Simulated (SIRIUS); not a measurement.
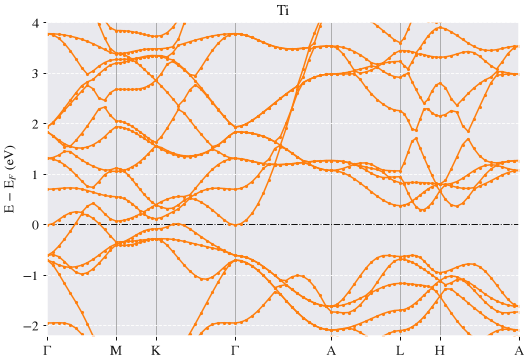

Band structure of Ti, space group P6/mmm (No. 191), 3 atoms in the cell (a = 4.567 Å, c = 2.826 Å (hexagonal axes)). Method: PBE, all-electron FP-LAPW (Koelling-Harmon valence), no spin polarisation, no spin-orbit coupling, 7×7×9 k mesh, Fermi-Dirac smearing of 0.05 eV (SIRIUS 7.12.0). Energies are counted from the Fermi level. The path runs straight from each named point to the next.

A metal: bands cross the Fermi level along this path. At A the nearest levels lie 1.63 eV below and 1.07 eV above the Fermi level.

This isn't the form of Ti at room conditions, which is hcp. Bands are joined in order of energy, so crossings between the computed points show as kinks or gaps.

Time and hardware: the PBE band structure behind this (3 atoms in its input) took 1.8 min on one thread of Intel Xeon at 2.6 GHz (Ice Lake). The host was shared with other jobs, which can slow a run.
